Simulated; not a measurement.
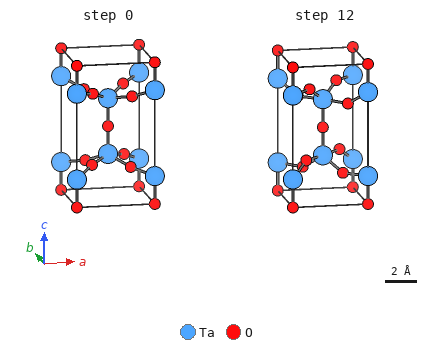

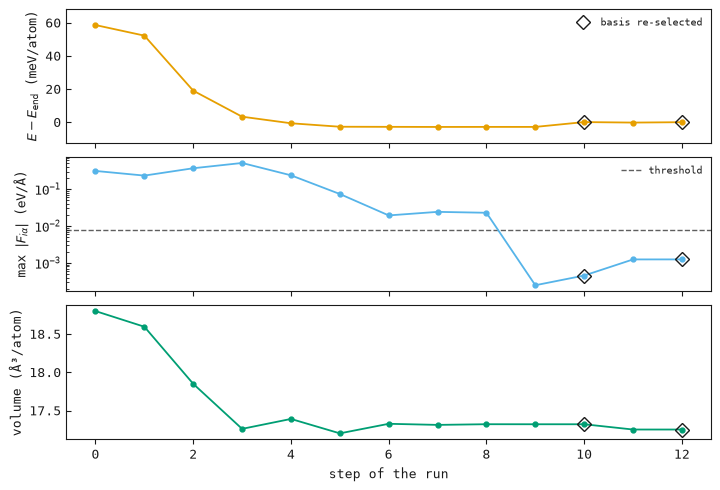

First and last geometry of a relaxation of solid Ta2O5 (set up in I-42m), with the history of the run. A ball-and-stick model of the conventional cell (2 times the calculation's cell), seen slightly off an axis. Lengths and directions refer to the drawn axes.

Case: mode 1 (-178.3 1/cm) frozen in at 0.15 Å; cell and atoms relaxed.

Level of theory: DFT PBEsol, scalar-relativistic, plane waves, PAW.

The input:
```yaml
crystal:
  lattice:
    - [-2.620366822, 2.620366822, 4.7914432512]
    - [2.620366822, -2.620366822, 4.7914432512]
    - [2.620366822, 2.620366822, -4.7914432512]
  atoms:
    - { symbol: Ta, position: [0.1966381815, 0.1966381815, 0.0] }
    - { symbol: Ta, position: [0.8033618185, 0.8033618185, 0.0] }
    - { symbol: O, position: [0.0, 0.0, 0.0] }
    - { symbol: O, position: [0.4929028112, -0.0220073428, 0.0] }
    - { symbol: O, position: [-0.0220073428, 0.4929028112, 0.0] }
    - { symbol: O, position: [0.0220073428, 0.0220073428, 0.514910154] }
    - { symbol: O, position: [0.5070971888, 0.5070971888, 0.485089846] }
basis:
  ecutwfc: 420
kpoints:
  mp_grid: { grid: [8, 8, 8] }
hamiltonian:
  xc: pbesol
scf:
  occupations: { method: gaussian, width: 0.05 }
output:
  forces: true
  stress: true
  eigenvalues: true
relax:
  adjacent_minimum: "off"
  f_tol: 0.008
  max_steps: 80
  cell: { stress_tol: 0.08 }
```

Run as
```bash
dft run input.yaml --threads 2 --pin off --max-ram 5120MiB --backend cpu --events-out ev --progress --plain --runs-dir out
```

### Did the run converge, and what did it change?

It converged. The largest moves relative to the cell, 0.40 Å, are those of O4, O5, O6 and O7. O4 goes along [−1 1 −2]. Largest moves by element: O 0.40 Å, Ta 0.04 Å. Cell: a = b 5.241 → 5.049 Å (−3.7 %), c 9.583 → 9.476 Å (−1.1 %). Volume −8.2 %. Some distances before and after: Ta1–O6 1.912 → 1.864 Å, Ta1–O4 1.944 → 1.983 Å, Ta1–O3 1.884 → 1.900 Å. Bond angles that change, for instance: Ta1–O6–Ta2 171.1° → 147.2°, O6–Ta1–O7 140.2° → 116.8°, O4–Ta1–O5 157.9° → 177.7°. The space group stays I-42m (No. 121). The energy falls by 58.6 meV per atom in 10 accepted moves (12 points after the start). Largest force component: 0.31 eV/Å at the start, 0.0012 eV/Å at the end. Pressure: −1.21 GPa at the start and −0.01 GPa at the end. At 2 points the geometry stayed and the basis and grid were re-selected for the new cell (energy shift of 2.9 meV per atom at most each time). The run took 4.8 min on 2 threads of Arm Neoverse N1, with other jobs on the host, peak memory 0.56 GiB.

```
step  E − E(0), meV/atom  largest force component, eV/Å  pressure, GPa  volume, Å³/atom                      note
   0                0.00                         0.3115          -1.21           18.800                          
   1               -6.38                         0.2329           0.05           18.595                          
   2              -39.60                         0.3685           1.75           17.850                          
   3              -55.30                         0.5121          -1.38           17.261                          
   4              -59.26                         0.2371           0.25           17.391                          
   5              -61.36                         0.0738           0.93           17.203                          
   6              -61.42                         0.0194          -0.02           17.327                          
   7              -61.48                         0.0242           0.06           17.313                          
   8              -61.46                         0.0229          -0.01           17.322                          
   9              -61.46                         0.0002           0.00           17.322                          
  10              -58.55                         0.0005          -0.34           17.322  same geometry, new basis
  11              -58.85                         0.0012           0.00           17.253                          
  12              -58.61                         0.0012          -0.01           17.253  same geometry, new basis
```
